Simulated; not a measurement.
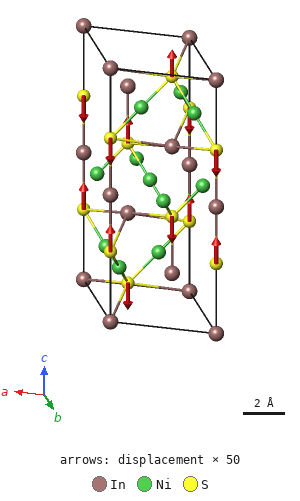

A relaxation of solid In2Ni3S2 (set up in R-3m). The starting structure is drawn; red arrows show the displacements (the part carried along by the change of the cell is left out), magnified 50 times.

The picture is a ball-and-stick view of the conventional cell (3 times the calculation's cell), seen from a free direction. Lengths and directions refer to the drawn axes.

Case: relaxed again under DFT PBEsol, scalar-relativistic, plane waves, PAW.

These are results of DFT PBEsol, scalar-relativistic, plane waves, PAW, not measurements.

The input:
```yaml
crystal:
  lattice:
    - [2.7184224673, 1.5694819432, 4.548371486]
    - [-2.7184224673, 1.5694819432, 4.548371486]
    - [0.0, -3.1389638865, 4.548371486]
  atoms:
    - { symbol: In, position: [0.5, 0.5, 0.5] }
    - { symbol: In, position: [0.0, 0.0, 0.0] }
    - { symbol: Ni, position: [0.5, 0.0, 0.0] }
    - { symbol: Ni, position: [0.0, 0.5, 0.0] }
    - { symbol: Ni, position: [0.0, 0.0, 0.5] }
    - { symbol: S, position: [0.7236873373, 0.7236873373, 0.7236873373] }
    - { symbol: S, position: [0.2763126627, 0.2763126627, 0.2763126627] }
basis:
  ecutwfc: 420
kpoints:
  mp_grid: { grid: [12, 12, 12] }
hamiltonian:
  xc: pbesol
scf:
  occupations: { method: gaussian, width: 0.1 }
output:
  forces: true
  stress: true
  eigenvalues: true
relax:
  adjacent_minimum: "off"
  f_tol: 0.005
  max_steps: 50
  cell: { stress_tol: 0.05 }
```

Command:
```bash
dft run input.yaml --threads 2 --pin off --max-ram 5120MiB --backend cpu --events-out ev --progress --plain --runs-dir out
```

> Atoms of which element are displaced furthest, and by how much?

Sulfur: up to 0.029 Å, against 0.000 Å for nickel.

> Describe the change and its energy.

The largest moves relative to the cell, 0.029 Å, are those of S6 and S7. S6 goes along −c. Ni and In stay in place. The volume changes by −6.0 %, with a = b 5.437 → 5.320 Å (−2.1 %), c 13.645 → 13.392 Å (−1.9 %). Near-neighbour distances that change, for instance: In1–S6 3.052 → 2.966 Å, In2–S6 3.234 → 3.158 Å, Ni3–S6 2.168 → 2.145 Å. The space group stays R-3m (No. 166). The energy falls by 16.8 meV per atom in 5 accepted moves (8 points after the start). The largest force component goes from 0.32 to 0.00073 eV/Å. Pressure: −5.48 GPa at the start and 0.00 GPa at the end. The line search rejected the trial step at point 6 of the run, counted from 0. At 2 points the geometry stayed and the basis and grid were re-selected for the new cell (energy shift of 0.3 meV per atom at most each time). Cost: 6.2 min on 2 threads of Arm Neoverse V1 (shared host), peak memory 1.1 GiB.
